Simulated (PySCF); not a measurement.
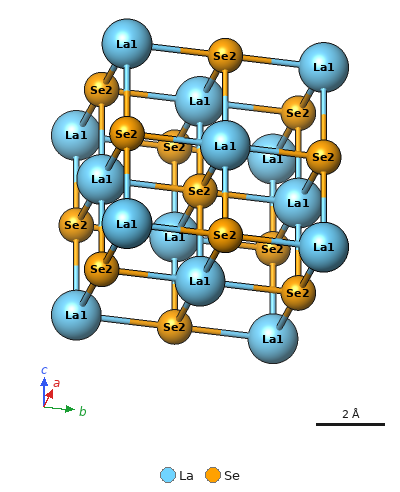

Figure 1. The input geometry (ball-and-stick view of the cell 4 times as large as that of the calculation, set on its symmetry axes, seen at an oblique angle; atoms are numbered from 1 in the order of the input).

# Run report: LaSe, band-structure run

The run: band-structure run of LaSe (Fm-3m, 2 atoms in the cell). Method and program: Kohn-Sham DFT of a periodic cell in Gaussian orbitals, PBEsol, DZVP-MOLOPT-SR/GTH-PBE, no spin polarisation (PySCF 2.14.0).

The structure derives from an entry of the Crystallography Open Database.

## Input file
```python
import json
import numpy as np
from pyscf.pbc import gto, scf, dft, df

cell = gto.Cell()
cell.a = '''
  0.0000000000    3.0300000000    3.0300000000
  3.0300000000    0.0000000000    3.0300000000
  3.0300000000    3.0300000000    0.0000000000'''
cell.atom = '''
La   0.0000000000    0.0000000000    0.0000000000
Se   3.0300000000    3.0300000000    3.0300000000'''
cell.unit = 'A'
cell.basis = {'La': 'DZVP-MOLOPT-SR-GTH-q11', 'Se': 'DZVP-MOLOPT-SR-GTH-q6'}
cell.pseudo = {'La': 'GTH-PBE-q11', 'Se': 'GTH-PBE-q6'}
cell.ke_cutoff = 60  # hartree
cell.exp_to_discard = 0.05
cell.precision = 1e-08
cell.space_group_symmetry = True
cell.symmorphic = False
cell.max_memory = 4900  # MB
cell.verbose = 4
cell.build()

res = {}
kpts = cell.make_kpts([2, 2, 2], space_group_symmetry=True, time_reversal_symmetry=True)
cell.space_group_symmetry = False  # the mesh holds the operations; no search on the supercells of the integral code
mf = dft.KRKS(cell, kpts, xc='pbesol')
mf = mf.multigrid_numint()
mf = mf.smearing(sigma=0.00183747, method='fermi')  # hartree
mf.conv_tol = 1e-07
mf.max_cycle = 60

mf.kernel()
res.update(converged=bool(mf.converged), e_tot=mf.e_tot, nelec=cell.nelectron, nao=cell.nao, mesh=list(map(int, cell.mesh)), a=cell.lattice_vectors().tolist(), coords=cell.atom_coords().tolist(),
           mo_energy=[np.real(x).tolist() for x in mf.mo_energy], mo_occ=[np.real(x).tolist() for x in mf.mo_occ])
res.update(e_free=mf.e_free, e_zero=mf.e_zero)
res.update(kpts=kpts.kpts_scaled_ibz.tolist(), weights=kpts.weights_ibz.tolist())
res['parts'] = {k: float(np.real(v)) for k, v in mf.scf_summary.items() if np.isscalar(v)}
json.dump(res, open('results.json', 'w'))
if not mf.converged:
    raise SystemExit('SCF not converged')

print('levels (eV)')
for i, kp in enumerate(res['kpts'][:40]):
    print('k %7.4f %7.4f %7.4f  ' % tuple(kp), ' '.join('%.3f' % (x * 27.211386) for x in res['mo_energy'][i][:14]))

mf = mf.to_khf()  # unfold to the whole mesh
kpts = mf.kpts
# Mulliken populations
dm, s = np.asarray(mf.make_rdm1()), np.asarray(mf.get_ovlp())
sites = cell.aoslice_by_atom()[:, 2:]
tot = np.einsum('kij,kji->i', dm, s).real / len(kpts)
res['mulliken'] = [cell.atom_charge(i) - tot[a0:a1].sum() for i, (a0, a1) in enumerate(sites)]
print('Mulliken charges', np.round(res['mulliken'], 5))

scaled = np.array([[0.0, 0.0, 0.0], [0.1, 0.0, 0.1], [0.2, 0.0, 0.2], [0.3, 0.0, 0.3], [0.4, 0.0, 0.4], [0.5, 0.0, 0.5], [0.5, 0.125, 0.625], [0.5, 0.25, 0.75], [0.375, 0.375, 0.75], [0.3125, 0.3125, 0.625], [0.25, 0.25, 0.5], [0.1875, 0.1875, 0.375], [0.125, 0.125, 0.25], [0.0625, 0.0625, 0.125], [0.0, 0.0, 0.0], [0.1, 0.1, 0.1], [0.2, 0.2, 0.2], [0.3, 0.3, 0.3], [0.4, 0.4, 0.4], [0.5, 0.5, 0.5], [0.53125, 0.4375, 0.53125], [0.5625, 0.375, 0.5625], [0.59375, 0.3125, 0.59375], [0.625, 0.25, 0.625], [0.5625, 0.25, 0.6875], [0.5, 0.25, 0.75], [0.5, 0.3, 0.7], [0.5, 0.35, 0.65], [0.5, 0.4, 0.6], [0.5, 0.45, 0.55], [0.5, 0.5, 0.5], [0.475, 0.475, 0.55], [0.45, 0.45, 0.6], [0.425, 0.425, 0.65], [0.4, 0.4, 0.7], [0.375, 0.375, 0.75], [0.625, 0.25, 0.625], [0.583333, 0.166667, 0.583333], [0.541667, 0.083333, 0.541667], [0.5, 0.0, 0.5]])  # GXWKGLUWLK,UX
e_kn = mf.get_bands(cell.get_abs_kpts(scaled))[0]
res.update(band_k=np.asarray(scaled).tolist(), bands=np.asarray(e_kn).real.tolist())
for kp, e in zip(scaled, np.asarray(e_kn).real):
    print('k %7.4f %7.4f %7.4f  ' % tuple(kp), ' '.join('%8.3f' % (x * 27.211386) for x in e[:15]))
res['done'] = True
json.dump(res, open('results.json', 'w'))
```

Run as:
```bash
OMP_NUM_THREADS=2 python -u run.py > log
```

## The program's output
```
UserWarning: Electron number 17 and spin 0 are not consistent in cell

  warnings.warn('Electron number %d and spin %d are not consistent '
Discarded 4 diffused primitive functions, 0 contracted functions

PySCF version 2.14.0

[INPUT] verbose = 4
[INPUT] num. atoms = 2
[INPUT] num. electrons = 17
[INPUT] charge = 0
[INPUT] spin (= nelec alpha-beta = 2S) = 0
[INPUT] symmetry False subgroup None
[INPUT] Mole.unit = A
[INPUT] Symbol           X                Y                Z      unit          X                Y                Z       unit  Magmom
[INPUT]  1 La     0.000000000000   0.000000000000   0.000000000000 AA    0.000000000000   0.000000000000   0.000000000000 Bohr   0.0
[INPUT]  2 Se     3.030000000000   3.030000000000   3.030000000000 AA    5.725870157432   5.725870157432   5.725870157432 Bohr   0.0

nuclear repulsion = -37.7090321073162
number of shells = 7
number of NR pGTOs = 132
number of NR cGTOs = 39
basis = {'La': 'DZVP-MOLOPT-SR-GTH-q11', 'Se': 'DZVP-MOLOPT-SR-GTH-q6'}
ecp = {}
lattice vectors  a1 [0.000000000, 5.725870157, 5.725870157]
                 a2 [5.725870157, 0.000000000, 5.725870157]
                 a3 [5.725870157, 5.725870157, 0.000000000]
dimension = 3
low_dim_ft_type = None
Cell volume = 375.452
exp_to_discard = 0.05
rcut = 27.29413261397416 (nimgs = [5 5 5])
precision = 1e-08
pseudo = {'La': 'GTH-PBE-q11', 'Se': 'GTH-PBE-q6'}
ke_cutoff = 60
    = [31 31 31] mesh (29791 PWs)
[Cell] Point group symbol:  m-3m
time reversal: False
k-points in IBZ                         weights
  0:  0.000000,  0.000000,  0.000000    1/8
  1:  0.500000,  0.500000,  0.000000    3/8
  2:  0.500000,  0.500000,  0.500000    4/8

******** <class 'pyscf.pbc.scf.smearing.SmearingKsymAdaptedKRKS'> ********
method = SmearingKsymAdaptedKRKS
initial guess = minao
damping factor = 0
level_shift factor = 0
DIIS = <class 'pyscf.scf.diis.CDIIS'>
diis_start_cycle = 1
diis_space = 8
diis_damp = 0
SCF conv_tol = 1e-07
SCF conv_tol_grad = None
SCF max_cycles = 60
direct_scf = True
direct_scf_tol = 1e-13

******** PBC SCF flags ********
N kpts (BZ) = 8
N kpts (IBZ) = 3
Exchange divergence treatment (exxdiv) = ewald
    madelung (= occupied orbital energy shift) = 0.20018189148782495
    Total energy shift due to Ewald probe charge = -1/2 * Nelec*madelung = -1.70154607765
DF object = <pyscf.pbc.df.fft.FFTDF object>
XC functionals = pbesol
small_rho_cutoff = 0
Uniform grid, mesh = [31 31 31]
Set gradient conv threshold to 0.000316228
nelec by numeric integration = 16.999041767471017
init E= -38.1153423217285
    sigma = 0.00183747  Optimized mu = -0.0642576097957  entropy = 1.01309615543
nelec by numeric integration = 16.99999999999973
    Total E(T) = -24.5517768888739  Free energy = -24.5536384226666  E0 = -24.5527076557702
cycle= 1 E= -24.5517768888739  delta_E= 13.6  |g|= 6.56  |ddm|= 15.9
    sigma = 0.00183747  Optimized mu = 0.315506012561  entropy = 1.73488418708
nelec by numeric integration = 16.999999999999833
    Total E(T) = -18.8027754611699  Free energy = -18.8059632588171  E0 = -18.8043693599935
cycle= 2 E= -18.8027754611699  delta_E= 5.75  |g|= 8.84  |ddm|=   20
    sigma = 0.00183747  Optimized mu = 0.494446672326  entropy = 0.724853045729
nelec by numeric integration = 16.99999999999963
    Total E(T) = -40.4960378888535  Free energy = -40.4973697845794  E0 = -40.4967038367165
cycle= 3 E= -40.4960378888535  delta_E= -21.7  |g|= 2.08  |ddm|= 15.3
    sigma = 0.00183747  Optimized mu = 0.46095705395  entropy = 0.477378678479
nelec by numeric integration = 16.999999999999755
    Total E(T) = -40.8177445125739  Free energy = -40.8186216815742  E0 = -40.8181830970741
cycle= 4 E= -40.8177445125739  delta_E= -0.322  |g|= 1.75  |ddm|= 6.05
    sigma = 0.00183747  Optimized mu = 0.455581427626  entropy = 0.477380059236
nelec by numeric integration = 16.999999999999737
    Total E(T) = -40.9206772338811  Free energy = -40.9215544054185  E0 = -40.9211158196498
cycle= 5 E= -40.9206772338811  delta_E= -0.103  |g|= 1.52  |ddm|= 0.712
    sigma = 0.00183747  Optimized mu = 0.412359254112  entropy = 0.477381313619
nelec by numeric integration = 16.9999999999997
    Total E(T) = -41.1791440115072  Free energy = -41.1800211853495  E0 = -41.1795825984284
cycle= 6 E= -41.1791440115072  delta_E= -0.258  |g|= 0.0456  |ddm|= 2.89
    sigma = 0.00183747  Optimized mu = 0.413844626435  entropy = 0.477384760221
nelec by numeric integration = 16.9999999999997
    Total E(T) = -41.1794161110248  Free energy = -41.1802932912001  E0 = -41.1798547011124
cycle= 7 E= -41.1794161110248  delta_E= -0.000272  |g|= 0.0172  |ddm|= 0.133
    sigma = 0.00183747  Optimized mu = 0.413326111778  entropy = 0.477385457466
nelec by numeric integration = 16.999999999999705
    Total E(T) = -41.1794609655359  Free energy = -41.1803381469925  E0 = -41.1798995562642
cycle= 8 E= -41.1794609655359  delta_E= -4.49e-05  |g|= 0.000296  |ddm|= 0.0372
    sigma = 0.00183747  Optimized mu = 0.413306221204  entropy = 0.47738567988
nelec by numeric integration = 16.999999999999705
    Total E(T) = -41.1794609793811  Free energy = -41.1803381612463  E0 = -41.1798995703137
cycle= 9 E= -41.1794609793811  delta_E= -1.38e-08  |g|= 8.69e-05  |ddm|= 0.00154
    sigma = 0.00183747  Optimized mu = 0.413298036491  entropy = 0.477385696834
```

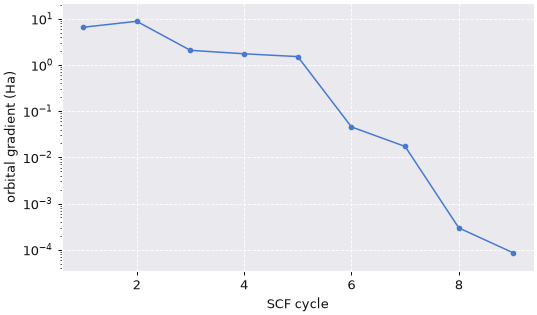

Figure 2. Convergence of the self-consistent field: orbital gradient against the SCF cycle. The residual falls almost steadily, with no more than small rises.

```
nelec by numeric integration = 16.999999999999694
    Total E(T) = -41.1794609793362  Free energy = -41.1803381612326  E0 = -41.1798995702844
Extra cycle  E= -41.1794609793362  delta_E= 4.49e-11  |g|= 8.94e-05  |ddm|= 0.000665
converged SCF energy = -41.1794609793362
levels (eV)
k  0.0000  0.0000  0.0000   -23.045 -5.831 -5.831 -5.831 -2.524 8.658 8.658 8.658 11.281 11.281 11.281 12.177 12.177 14.450
k  0.5000  0.5000  0.0000   -22.988 -6.337 -6.032 -6.032 -2.352 7.703 8.409 8.409 9.381 13.394 14.722 15.035 15.035 15.137
k  0.5000  0.5000  0.5000   -23.003 -6.719 -5.872 -5.872 -1.245 5.726 6.951 6.951 13.412 13.998 13.998 14.021 14.742 14.742
Mulliken charges [ 0.48452 -0.48452]
nelec by numeric integration = 16.999999999999694
k  0.0000  0.0000  0.0000    -23.044   -5.830   -5.830   -5.830   -2.524    8.658    8.658    8.658   11.281   11.281   11.281   12.177   12.177   14.451   16.243
k  0.1000  0.0000  0.1000    -23.039   -5.941   -5.850   -5.850   -2.354    7.814    8.538    8.538   10.991   11.715   11.715   12.263   12.809   14.706   15.234
k  0.2000  0.0000  0.2000    -23.026   -6.150   -5.900   -5.900   -2.071    6.837    8.373    8.373   10.404   12.508   12.741   12.741   13.051   15.210   15.884
k  0.3000  0.0000  0.3000    -23.008   -6.294   -5.962   -5.962   -2.034    6.714    8.327    8.327    9.861   12.863   13.519   13.911   13.911   15.660   15.756
k  0.4000  0.0000  0.4000    -22.993   -6.337   -6.012   -6.012   -2.231    7.290    8.374    8.374    9.504   13.224   14.241   14.766   14.766   15.467   15.591
k  0.5000  0.0000  0.5000    -22.987   -6.336   -6.031   -6.031   -2.352    7.702    8.409    8.409    9.381   13.395   14.722   15.035   15.035   15.138   15.324
k  0.5000  0.1250  0.6250    -22.987   -6.293   -6.105   -6.077   -2.144    7.590    7.675    7.990   10.326   13.855   13.932   14.905   15.043   15.292   15.542
k  0.5000  0.2500  0.7500    -22.987   -6.187   -6.187   -6.173   -1.932    6.934    7.705    7.705   12.037   12.037   14.264   14.665   15.051   15.415   15.421
k  0.3750  0.3750  0.7500    -22.989   -6.288   -6.252   -5.974   -1.956    7.095    7.654    7.655   10.867   13.856   14.054   14.568   14.904   15.709   15.789
k  0.3125  0.3125  0.6250    -22.993   -6.439   -6.162   -5.921   -1.691    6.471    7.241    7.660   12.183   13.115   13.367   14.054   15.655   15.718   15.882
k  0.2500  0.2500  0.5000    -23.002   -6.479   -6.061   -5.873   -1.594    6.242    7.084    7.757   12.414   12.691   13.335   13.864   14.807   15.709   15.833
k  0.1875  0.1875  0.3750    -23.016   -6.380   -5.967   -5.842   -1.736    6.504    7.241    7.972   11.845   12.103   12.983   13.516   15.139   15.216   15.554
k  0.1250  0.1250  0.2500    -23.030   -6.168   -5.892   -5.830   -2.053    7.207    7.694    8.271   11.469   11.655   12.385   12.679   14.024   15.116   15.417
k  0.0625  0.0625  0.1250    -23.040   -5.936   -5.846   -5.829   -2.382    8.133    8.307    8.546   11.307   11.376   11.604   12.387   12.765   14.659   15.301
k  0.0000  0.0000  0.0000    -23.044   -5.830   -5.830   -5.830   -2.524    8.658    8.658    8.658   11.281   11.281   11.281   12.177   12.177   14.451   16.243
k  0.1000  0.1000  0.1000    -23.041   -5.939   -5.834   -5.834   -2.385    8.210    8.390    8.390   11.363   11.448   11.448   12.592   12.592   14.653   15.323
k  0.2000  0.2000  0.2000    -23.031   -6.191   -5.845   -5.845   -2.046    7.316    7.861    7.861   11.550   11.895   11.896   13.569   13.569   15.104   15.338
k  0.3000  0.3000  0.3000    -23.017   -6.459   -5.858   -5.858   -1.658    6.488    7.378    7.378   11.948   12.574   12.574   14.678   14.678   15.476   15.748
k  0.4000  0.4000  0.4000    -23.006   -6.650   -5.868   -5.868   -1.359    5.925    7.060    7.061   12.659   13.396   13.396   14.862   15.217   15.217   15.496
k  0.5000  0.5000  0.5000    -23.002   -6.719   -5.872   -5.872   -1.246    5.726    6.951    6.951   13.412   13.998   13.998   14.021   14.743   14.743   15.737
k  0.5312  0.4375  0.5312    -23.000   -6.684   -5.909   -5.882   -1.326    5.862    7.010    7.042   12.951   13.676   13.886   14.432   14.923   15.110   15.683
k  0.5625  0.3750  0.5625    -22.996   -6.585   -6.009   -5.909   -1.527    6.219    7.174    7.275   12.245   13.404   13.766   14.821   15.241   15.474   15.592
k  0.5938  0.3125  0.5938    -22.992   -6.441   -6.138   -5.943   -1.764    6.671    7.404    7.532   11.514   13.510   13.810   14.625   15.327   15.556   15.706
k  0.6250  0.2500  0.6250    -22.989   -6.288   -6.252   -5.974   -1.956    7.095    7.654    7.655   10.867   13.856   14.055   14.568   14.904   15.709   15.789
k  0.5625  0.2500  0.6875    -22.988   -6.258   -6.234   -6.037   -1.944    7.013    7.664    7.694   11.217   13.003   14.406   14.713   14.764   15.548   15.575
k  0.5000  0.2500  0.7500    -22.987   -6.187   -6.187   -6.173   -1.932    6.934    7.705    7.705   12.037   12.037   14.264   14.665   15.051   15.415   15.421
k  0.5000  0.3000  0.7000    -22.989   -6.327   -6.158   -6.057   -1.869    6.824    7.606    7.639   12.067   12.134   14.410   14.760   14.855   15.357   15.698
k  0.5000  0.3500  0.6500    -22.992   -6.476   -6.082   -5.967   -1.702    6.528    7.379    7.460   12.210   12.454   14.473   14.650   15.124   15.313   15.812
k  0.5000  0.4000  0.6000    -22.997   -6.604   -5.984   -5.911   -1.491    6.151    7.152    7.227   12.530   12.983   14.221   14.570   15.310   15.373   15.571
k  0.5000  0.4500  0.5500    -23.001   -6.689   -5.903   -5.881   -1.315    5.843    7.002    7.029   13.016   13.606   14.060   14.300   14.935   15.054   15.695
k  0.5000  0.5000  0.5000    -23.002   -6.719   -5.872   -5.872   -1.246    5.726    6.951    6.951   13.412   13.998   13.998   14.021   14.743   14.743   15.737
k  0.4750  0.4750  0.5500    -23.001   -6.696   -5.896   -5.878   -1.298    5.814    6.989    7.010   13.079   13.764   13.919   14.320   14.866   15.010   15.702
k  0.4500  0.4500  0.6000    -22.998   -6.632   -5.963   -5.897   -1.437    6.057    7.098    7.171   12.538   13.469   13.800   14.726   15.114   15.376   15.634
k  0.4250  0.4250  0.6500    -22.994   -6.532   -6.059   -5.922   -1.622    6.396    7.260    7.383   11.948   13.403   13.760   14.790   15.352   15.528   15.554
k  0.4000  0.4000  0.7000    -22.991   -6.409   -6.164   -5.950   -1.808    6.761    7.453    7.572   11.375   13.569   13.844   14.575   15.263   15.597   15.752
k  0.3750  0.3750  0.7500    -22.989   -6.288   -6.252   -5.974   -1.956    7.095    7.654    7.655   10.867   13.856   14.054   14.568   14.904   15.709   15.789
k  0.6250  0.2500  0.6250    -22.989   -6.288   -6.252   -5.974   -1.956    7.095    7.654    7.655   10.867   13.856   14.055   14.568   14.904   15.709   15.789
k  0.5833  0.1667  0.5833    -22.988   -6.297   -6.166   -6.004   -2.151    7.627    7.674    7.997   10.171   14.177   14.320   14.475   14.803   15.631   15.639
k  0.5417  0.0833  0.5417    -22.987   -6.326   -6.069   -6.024   -2.297    7.694    8.140    8.289    9.638   13.611   14.730   14.794   14.832   15.387   15.465
k  0.5000  0.0000  0.5000    -22.987   -6.336   -6.031   -6.031   -2.352    7.702    8.409    8.409    9.381   13.395   14.722   15.035   15.035   15.138   15.324
```

## Key numbers

- outcome: converged
- space group (tolerance 0.01 Å): Fm-3m (225)
- electrons treated: 17
- free energy: −1120.5741 eV
- total energy: −1120.5502 eV
- Fermi energy: 11.246 eV
- gap on the k-point mesh: none (metallic)
- hardware: 2 threads of Arm Neoverse V1, 24 GiB of memory available, shared host
- wall time: 32 s (CPU time 60 s)
- peak memory: 0.88 GiB

## Remarks

Points of doubt noted for this run: coarse mesh; diffuse functions discarded in a metal. The k-point mesh may be coarse for a cell of this size, so the results may not be converged.
